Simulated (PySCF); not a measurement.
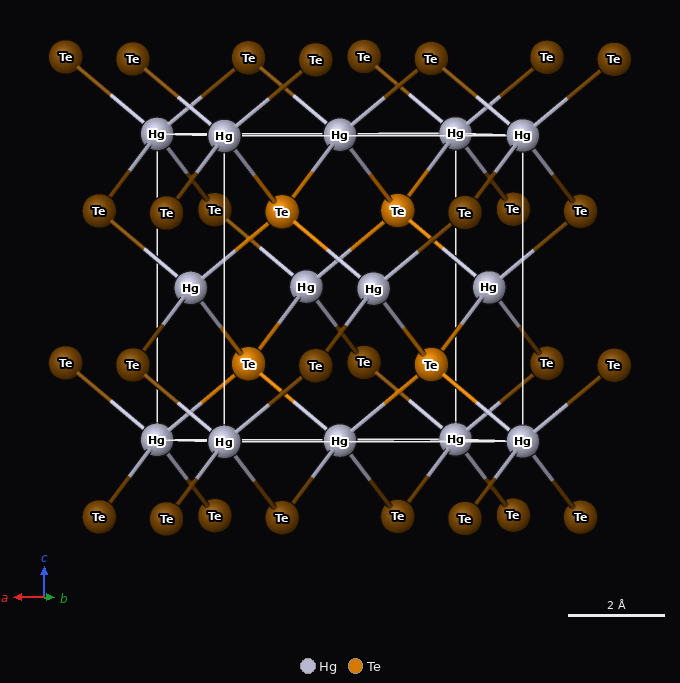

Figure 1. The structure as given in the input (ball-and-stick view of the cell 4 times as large as that of the calculation, set on its symmetry axes, seen at an oblique angle; neighbours outside the cell are drawn fainter). An atom can appear more than once, as a periodic image. Near neighbours in the periodic cell (some may lie outside the picture): Hg has 4 Te at 2.78 Å; Te has 4 Hg at 2.78 Å.

**Band-structure run, with input and output: HgTe**

System: HgTe (2 atoms in the cell).
Method: Kohn-Sham DFT of a periodic cell in Gaussian orbitals, PBEsol, DZVP-MOLOPT-SR/GTH-PBE, no spin polarisation (PySCF 2.14.0).

The structure derives from an entry of the Crystallography Open Database. It belongs to a series of runs on one base structure; here: functional = PBEsol.

### Input file
```python
import json
import numpy as np
from pyscf.pbc import gto, scf, dft, df
from pyscf.pbc.tools import pyscf_ase
from ase.spacegroup import crystal

atoms = crystal(['Hg', 'Te'], [[0.0, 0.0, 0.0], [0.25, 0.25, 0.25]],
                spacegroup=216, setting=1, cellpar=[6.429, 6.429, 6.429, 90.0, 90.0, 90.0], primitive_cell=True)  # F-43m: Hg 4a, Te 4c
cell = pyscf_ase.cell_from_ase(atoms)
cell.basis = {'Hg': 'DZVP-MOLOPT-SR-GTH-q12', 'Te': 'DZVP-MOLOPT-SR-GTH-q6'}
cell.pseudo = {'Hg': 'GTH-PBE-q12', 'Te': 'GTH-PBE-q6'}
cell.ke_cutoff = 90  # hartree
cell.exp_to_discard = 0.02
cell.precision = 1e-08
cell.space_group_symmetry = True
cell.symmorphic = False
cell.max_memory = 5880  # MB
cell.verbose = 4
cell.build()

res = {}
kpts = cell.make_kpts([2, 2, 2], space_group_symmetry=True, time_reversal_symmetry=True)
cell.space_group_symmetry = False  # the mesh holds the operations; no search on the supercells of the integral code
mf = dft.KRKS(cell, kpts, xc='pbesol')
mf = mf.multigrid_numint()
mf = mf.smearing(sigma=0.00183747, method='fermi')  # hartree
mf.conv_tol = 1e-07
mf.max_cycle = 60

atoms.calc = pyscf_ase.PySCF(method=mf)
print('ASE energy = %.8f eV' % atoms.get_potential_energy())
mf = atoms.calc.method_scan
res.update(converged=bool(mf.converged), e_tot=mf.e_tot, nelec=cell.nelectron, nao=cell.nao, mesh=list(map(int, cell.mesh)), a=cell.lattice_vectors().tolist(), coords=cell.atom_coords().tolist(),
           mo_energy=[np.real(x).tolist() for x in mf.mo_energy], mo_occ=[np.real(x).tolist() for x in mf.mo_occ])
res.update(e_free=mf.e_free, e_zero=mf.e_zero)
res.update(kpts=kpts.kpts_scaled_ibz.tolist(), weights=kpts.weights_ibz.tolist())
res['parts'] = {k: float(np.real(v)) for k, v in mf.scf_summary.items() if np.isscalar(v)}
json.dump(res, open('results.json', 'w'))
if not mf.converged:
    raise SystemExit('SCF not converged')

print('levels (eV)')
for i, kp in enumerate(res['kpts'][:40]):
    print('k %7.4f %7.4f %7.4f  ' % tuple(kp), ' '.join('%.3f' % (x * 27.211386) for x in res['mo_energy'][i][:14]))

mf = mf.to_khf()  # unfold to the whole mesh
kpts = mf.kpts
# Mulliken populations
dm, s = np.asarray(mf.make_rdm1()), np.asarray(mf.get_ovlp())
sites = cell.aoslice_by_atom()[:, 2:]
tot = np.einsum('kij,kji->i', dm, s).real / len(kpts)
res['mulliken'] = [cell.atom_charge(i) - tot[a0:a1].sum() for i, (a0, a1) in enumerate(sites)]
print('Mulliken charges', np.round(res['mulliken'], 5))

path = pyscf_ase.bandpath(cell, npoints=40)
scaled = path.kpts
e_kn = mf.get_bands(cell.get_abs_kpts(scaled))[0]
res.update(band_k=np.asarray(scaled).tolist(), bands=np.asarray(e_kn).real.tolist())
for kp, e in zip(scaled, np.asarray(e_kn).real):
    print('k %7.4f %7.4f %7.4f  ' % tuple(kp), ' '.join('%8.3f' % (x * 27.211386) for x in e[:15]))
res['done'] = True
json.dump(res, open('results.json', 'w'))
```

Machine: 4 threads of Intel Xeon @ 2.50GHz (Skylake/Cascade Lake), 189 GiB of memory available, shared host.

Launch command:
```bash
OMP_NUM_THREADS=4 python -u run.py > log
```

### The program's output
```
Discarded 0 diffused primitive functions, 0 contracted functions

PySCF version 2.14.0

[INPUT] verbose = 4
[INPUT] num. atoms = 2
[INPUT] num. electrons = 18
[INPUT] charge = 0
[INPUT] spin (= nelec alpha-beta = 2S) = 0
[INPUT] symmetry False subgroup None
[INPUT] Mole.unit = angstrom
[INPUT] Symbol           X                Y                Z      unit          X                Y                Z       unit  Magmom
[INPUT]  1 Hg     0.000000000000   0.000000000000   0.000000000000 AA    0.000000000000   0.000000000000   0.000000000000 Bohr   0.0
[INPUT]  2 Te     1.607250000000   1.607250000000   1.607250000000 AA    3.037262313707   3.037262313707   3.037262313707 Bohr   0.0

nuclear repulsion = -38.7171840895536
number of shells = 7
number of NR pGTOs = 141
number of NR cGTOs = 38
basis = {'Hg': 'DZVP-MOLOPT-SR-GTH-q12', 'Te': 'DZVP-MOLOPT-SR-GTH-q6'}
ecp = {}
lattice vectors  a1 [0.000000000, 6.074524627, 6.074524627]
                 a2 [6.074524627, 0.000000000, 6.074524627]
                 a3 [6.074524627, 6.074524627, 0.000000000]
dimension = 3
low_dim_ft_type = None
Cell volume = 448.298
exp_to_discard = 0.02
rcut = 29.663483350626827 (nimgs = [5 5 5])
precision = 1e-08
pseudo = {'Hg': 'GTH-PBE-q12', 'Te': 'GTH-PBE-q6'}
ke_cutoff = 90
    = [39 39 39] mesh (59319 PWs)
[Cell] Point group symbol:  -43m
time reversal: True
k-points in IBZ                         weights
  0:  0.000000,  0.000000,  0.000000    1/8
  1:  0.500000,  0.500000,  0.000000    3/8
  2:  0.500000,  0.500000,  0.500000    4/8
Create scanner for <class 'pyscf.pbc.scf.smearing.SmearingKsymAdaptedKRKS'>
Set new lattice vectors
[[0.     3.2145 3.2145]
 [3.2145 0.     3.2145]
 [3.2145 3.2145 0.    ]]
New geometry
   1 Hg     0.000000000000   0.000000000000   0.000000000000 AA    0.000000000000   0.000000000000   0.000000000000 Bohr
   2 Te     1.607250000000   1.607250000000   1.607250000000 AA    3.037262313707   3.037262313707   3.037262313707 Bohr
Discarded 0 diffused primitive functions, 0 contracted functions
time reversal: True
k-points in IBZ                         weights
  0:  0.000000,  0.000000,  0.000000    1/8
  1: -0.000000, -0.000000,  0.500000    1/8
  2:  0.000000,  0.500000, -0.000000    1/8
  3:  0.000000,  0.500000,  0.500000    1/8
  4:  0.500000,  0.000000,  0.000000    1/8
  5:  0.500000,  0.000000,  0.500000    1/8
  6:  0.500000,  0.500000,  0.000000    1/8
  7:  0.500000,  0.500000,  0.500000    1/8
time reversal: True
k-points in IBZ                         weights
  0:  0.000000,  0.000000,  0.000000    1/8
  1: -0.000000, -0.000000,  0.500000    1/8
  2:  0.000000,  0.500000, -0.000000    1/8
  3:  0.000000,  0.500000,  0.500000    1/8
  4:  0.500000,  0.000000,  0.000000    1/8
  5:  0.500000,  0.000000,  0.500000    1/8
  6:  0.500000,  0.500000,  0.000000    1/8
  7:  0.500000,  0.500000,  0.500000    1/8

******** <class 'pyscf.scf.hf.SmearingKsymAdaptedKRKS_Scanner'> ********
method = SmearingKsymAdaptedKRKS_Scanner
initial guess = minao
damping factor = 0
level_shift factor = 0
DIIS = <class 'pyscf.scf.diis.CDIIS'>
diis_start_cycle = 1
diis_space = 8
diis_damp = 0
SCF conv_tol = 1e-07
SCF conv_tol_grad = None
SCF max_cycles = 60
direct_scf = True
direct_scf_tol = 1e-13

******** PBC SCF flags ********
N kpts (BZ) = 8
N kpts (IBZ) = 8
Exchange divergence treatment (exxdiv) = ewald
    madelung (= occupied orbital energy shift) = 0.1886922168947297
    Total energy shift due to Ewald probe charge = -1/2 * Nelec*madelung = -1.69822995205
DF object = <pyscf.pbc.df.fft.FFTDF object>
XC functionals = pbesol
small_rho_cutoff = 0
Uniform grid, mesh = [39 39 39]
Set gradient conv threshold to 0.000316228
nelec by numeric integration = 17.999937163185276
init E= -49.2650597988891
    sigma = 0.00183747  Optimized mu = 0.266427307218  entropy = 0.477457500503
nelec by numeric integration = 18.00000000004604
    Total E(T) = -49.1298354334331  Free energy = -49.1307127472666  E0 = -49.1302740903498
cycle= 1 E= -49.1298354334331  delta_E= 0.135  |g|= 0.458  |ddm|= 7.67
    sigma = 0.00183747  Optimized mu = 0.244168871386  entropy = 0.477503379631
nelec by numeric integration = 18.0000000000328
    Total E(T) = -49.1257323586025  Free energy = -49.1266097567374  E0 = -49.1261710576699
cycle= 2 E= -49.1257323586025  delta_E= 0.0041  |g|= 0.527  |ddm|= 3.78
    sigma = 0.00183747  Optimized mu = 0.246338223122  entropy = 0.47748879426
nelec by numeric integration = 18.000000000036685
    Total E(T) = -49.1489045437008  Free energy = -49.1497819150356  E0 = -49.1493432293682
cycle= 3 E= -49.1489045437008  delta_E= -0.0232  |g|= 0.0498  |ddm|= 2.04
    sigma = 0.00183747  Optimized mu = 0.249839445977  entropy = 0.477428804473
nelec by numeric integration = 18.000000000036476
    Total E(T) = -49.1491181498812  Free energy = -49.1499954109865  E0 = -49.1495567804339
cycle= 4 E= -49.1491181498812  delta_E= -0.000214  |g|= 0.00175  |ddm|= 0.193
    sigma = 0.00183747  Optimized mu = 0.24965783468  entropy = 0.477429627343
nelec by numeric integration = 18.000000000036458
    Total E(T) = -49.149118472113  Free energy = -49.1499957347304  E0 = -49.1495571034217
cycle= 5 E= -49.149118472113  delta_E= -3.22e-07  |g|= 5.29e-05  |ddm|= 0.00826
    sigma = 0.00183747  Optimized mu = 0.249651832553  entropy = 0.477429580289
nelec by numeric integration = 18.00000000003646
    Total E(T) = -49.1491184723753  Free energy = -49.1499957349062  E0 = -49.1495571036407
cycle= 6 E= -49.1491184723753  delta_E= -2.62e-10  |g|= 6.53e-06  |ddm|= 0.00021
    sigma = 0.00183747  Optimized mu = 0.249651631477  entropy = 0.477429586019
nelec by numeric integration = 18.000000000036465
    Total E(T) = -49.1491184723639  Free energy = -49.1499957349053  E0 = -49.1495571036346
Extra cycle  E= -49.1491184723639  delta_E= 1.14e-11  |g|= 7.69e-06  |ddm|= 3.61e-05
converged SCF energy = -49.1491184723639
ASE energy = -1337.41563529 eV
levels (eV)
k  0.0000  0.0000  0.0000   -5.338 -0.925 -0.925 -0.925 -0.393 -0.393 6.227 6.759 6.759 6.759 10.764 10.764 10.764 14.857
k -0.0000 -0.0000  0.5000   -4.719 -0.800 -0.800 -0.362 -0.362 -0.041 0.941 5.674 5.674 7.512 11.588 11.588 13.926 16.255
k  0.0000  0.5000 -0.0000   -4.719 -0.800 -0.800 -0.362 -0.362 -0.041 0.941 5.674 5.674 7.512 11.588 11.588 13.926 16.255
k  0.0000  0.5000  0.5000   -4.503 -0.761 -0.569 -0.569 -0.313 0.125 0.992 4.295 4.295 8.515 8.892 15.398 16.019 16.019
k  0.5000  0.0000  0.0000   -4.719 -0.800 -0.800 -0.362 -0.362 -0.041 0.941 5.674 5.674 7.512 11.588 11.588 13.926 16.255
k  0.5000  0.0000  0.5000   -4.503 -0.761 -0.569 -0.569 -0.313 0.125 0.992 4.295 4.295 8.515 8.892 15.398 16.019 16.019
k  0.5000  0.5000  0.0000   -4.503 -0.761 -0.569 -0.569 -0.313 0.125 0.992 4.295 4.295 8.515 8.892 15.398 16.019 16.019
k  0.5000  0.5000  0.5000   -4.719 -0.800 -0.800 -0.362 -0.362 -0.041 0.941 5.674 5.674 7.512 11.588 11.588 13.926 16.255
Mulliken charges [-0.34619  0.34619]
nelec by numeric integration = 18.00000000003647
k  0.0000  0.0000  0.0000     -5.338   -0.925   -0.925   -0.925   -0.393   -0.393    6.227    6.759    6.759    6.759   10.764   10.764   10.764   14.857   16.429
k  0.1000  0.0000  0.1000     -5.269   -0.919   -0.897   -0.897   -0.404   -0.385    5.052    6.405    6.405    7.897   10.292   11.241   11.241   14.999   15.530
k  0.2000  0.0000  0.2000     -5.078   -0.890   -0.818   -0.818   -0.424   -0.365    3.788    5.677    5.677    8.777    9.642   12.352   12.352   13.833   16.714
k  0.3000  0.0000  0.3000     -4.820   -0.821   -0.709   -0.709   -0.392   -0.340    2.610    4.969    4.969    8.701    9.434   13.731   13.731   13.852   17.130
k  0.4000  0.0000  0.4000     -4.594   -0.769   -0.610   -0.610   -0.320   -0.167    1.571    4.473    4.473    8.527    9.098   14.773   15.160   15.160   17.742
k  0.5000  0.0000  0.5000     -4.503   -0.761   -0.569   -0.569   -0.313    0.125    0.992    4.295    4.295    8.515    8.892   15.398   16.019   16.019   18.145
k  0.5000  0.1250  0.6250     -4.505   -0.725   -0.612   -0.537   -0.340    0.222    0.946    4.054    4.136    9.141    9.656   14.133   14.158   16.559   18.350
k  0.5000  0.2500  0.7500     -4.506   -0.696   -0.648   -0.441   -0.423    0.316    0.897    3.836    3.999   10.017   11.186   11.981   12.937   16.799   18.404
k  0.3750  0.3750  0.7500     -4.525   -0.735   -0.629   -0.503   -0.354    0.219    0.968    3.590    4.704    8.881   10.696   14.060   14.089   14.733   16.719
k  0.3125  0.3125  0.6250     -4.592   -0.748   -0.692   -0.432   -0.385    0.000    1.266    3.588    5.145    9.040   11.532   13.030   13.425   14.830   15.658
k  0.2500  0.2500  0.5000     -4.733   -0.768   -0.760   -0.479   -0.407   -0.280    1.905    4.034    5.647    8.982   11.727   12.218   12.258   14.904   16.976
k  0.1875  0.1875  0.3750     -4.932   -0.824   -0.806   -0.693   -0.415   -0.354    2.805    4.793    6.118    8.660   11.334   11.599   11.984   14.581   16.670
k  0.1250  0.1250  0.2500     -5.136   -0.877   -0.863   -0.837   -0.409   -0.380    3.905    5.690    6.479    8.213   10.786   11.147   11.873   14.788   15.635
k  0.0625  0.0625  0.1250     -5.284   -0.912   -0.911   -0.903   -0.398   -0.390    5.145    6.456    6.691    7.586   10.674   10.862   11.149   15.311   15.541
k  0.0000  0.0000  0.0000     -5.338   -0.925   -0.925   -0.925   -0.393   -0.393    6.227    6.759    6.759    6.759   10.764   10.764   10.764   14.857   16.429
k  0.1000  0.1000  0.1000     -5.286   -0.910   -0.910   -0.907   -0.394   -0.394    5.144    6.626    6.626    7.490   10.800   10.942   10.942   15.280   15.798
k  0.2000  0.2000  0.2000     -5.145   -0.874   -0.874   -0.836   -0.394   -0.394    3.823    6.319    6.319    7.740   11.310   11.310   11.381   15.348   15.348
k  0.3000  0.3000  0.3000     -4.954   -0.834   -0.834   -0.661   -0.385   -0.385    2.569    5.993    5.993    7.639   11.556   11.556   12.471   15.508   15.623
k  0.4000  0.4000  0.4000     -4.786   -0.808   -0.808   -0.370   -0.370   -0.337    1.503    5.758    5.758    7.542   11.599   11.599   13.512   15.814   16.645
k  0.5000  0.5000  0.5000     -4.719   -0.800   -0.800   -0.362   -0.362   -0.042    0.941    5.674    5.674    7.512   11.588   11.588   13.926   16.255   17.736
k  0.5312  0.4375  0.5312     -4.697   -0.793   -0.782   -0.381   -0.364   -0.027    0.985    5.113    5.559    8.087   11.362   11.821   13.860   16.605   17.283
k  0.5625  0.3750  0.5625     -4.639   -0.773   -0.733   -0.422   -0.367    0.019    1.071    4.269    5.279    8.805   11.182   12.450   13.501   15.885   16.833
k  0.5938  0.3125  0.5938     -4.569   -0.748   -0.673   -0.463   -0.365    0.112    1.077    3.695    4.957    8.972   11.187   13.299   13.464   15.010   16.519
k  0.6250  0.2500  0.6250     -4.525   -0.735   -0.629   -0.503   -0.354    0.219    0.968    3.590    4.704    8.881   10.696   14.060   14.089   14.733   16.719
k  0.5625  0.2500  0.6875     -4.516   -0.715   -0.642   -0.482   -0.377    0.256    0.945    3.671    4.382    9.447   10.782   12.891   13.507   15.943   17.477
k  0.5000  0.2500  0.7500     -4.506   -0.696   -0.648   -0.441   -0.423    0.316    0.897    3.836    3.999   10.017   11.186   11.981   12.937   16.799   18.404
k  0.5000  0.3000  0.7000     -4.528   -0.707   -0.665   -0.442   -0.410    0.221    0.999    3.699    4.350    9.843   11.182   11.938   13.448   15.805   18.024
k  0.5000  0.3500  0.6500     -4.583   -0.739   -0.700   -0.436   -0.386    0.089    1.094    3.862    4.836    9.430   11.041   12.261   14.325   14.504   17.750
k  0.5000  0.4000  0.6000     -4.649   -0.774   -0.745   -0.411   -0.370    0.010    1.060    4.413    5.276    8.815   11.092   12.282   13.703   15.707   17.442
k  0.5000  0.4500  0.5500     -4.700   -0.794   -0.784   -0.378   -0.364   -0.029    0.979    5.181    5.571    8.024   11.382   11.791   13.878   16.563   17.152
k  0.5000  0.5000  0.5000     -4.719   -0.800   -0.800   -0.362   -0.362   -0.042    0.941    5.674    5.674    7.512   11.588   11.588   13.926   16.255   17.736
k  0.4750  0.4750  0.5500     -4.704   -0.795   -0.788   -0.375   -0.363   -0.032    0.970    5.280    5.599    7.918   11.429   11.739   13.896   16.491   17.461
k  0.4500  0.4500  0.6000     -4.665   -0.782   -0.755   -0.404   -0.366   -0.004    1.038    4.592    5.403    8.571   11.206   12.161   13.663   16.320   17.035
k  0.4250  0.4250  0.6500     -4.610   -0.762   -0.709   -0.439   -0.367    0.049    1.092    3.991    5.148    8.935   11.211   12.776   13.384   15.491   16.667
k  0.4000  0.4000  0.7000     -4.557   -0.744   -0.662   -0.471   -0.364    0.137    1.059    3.635    4.898    8.960   11.128   13.472   13.578   14.879   16.506
k  0.3750  0.3750  0.7500     -4.525   -0.735   -0.629   -0.503   -0.354    0.219    0.968    3.590    4.704    8.881   10.696   14.060   14.089   14.733   16.719
k  0.6250  0.2500  0.6250     -4.525   -0.735   -0.629   -0.503   -0.354    0.219    0.968    3.590    4.704    8.881   10.696   14.060   14.089   14.733   16.719
k  0.5833  0.1667  0.5833     -4.509   -0.737   -0.597   -0.550   -0.334    0.206    0.954    3.836    4.483    8.754    9.804   14.437   14.849   15.548   17.505
k  0.5417  0.0833  0.5417     -4.504   -0.752   -0.576   -0.568   -0.319    0.150    0.980    4.145    4.343    8.623    9.109   15.012   15.620   16.029   18.098
k  0.5000  0.0000  0.5000     -4.503   -0.761   -0.569   -0.569   -0.313    0.125    0.992    4.295    4.295    8.515    8.892   15.398   16.019   16.019   18.145
```

### Summary

| quantity | value |
| --- | --- |
| outcome | converged |
| space group (tolerance 0.01 Å) | F-43m (216) |
| electrons treated | 18 |
| free energy | −1337.4395 eV |
| total energy | −1337.4156 eV |
| Fermi energy | 6.793 eV |
| gap on the k-point mesh | none (metallic) |
| wall time | 7.8 min (CPU time 30 min) |
| peak memory | 0.88 GiB |

Points of doubt noted for this run: coarse mesh. Spin–orbit coupling is left out, which matters for Hg. The k-point mesh is coarse for a cell of this size, so the results may not be converged.
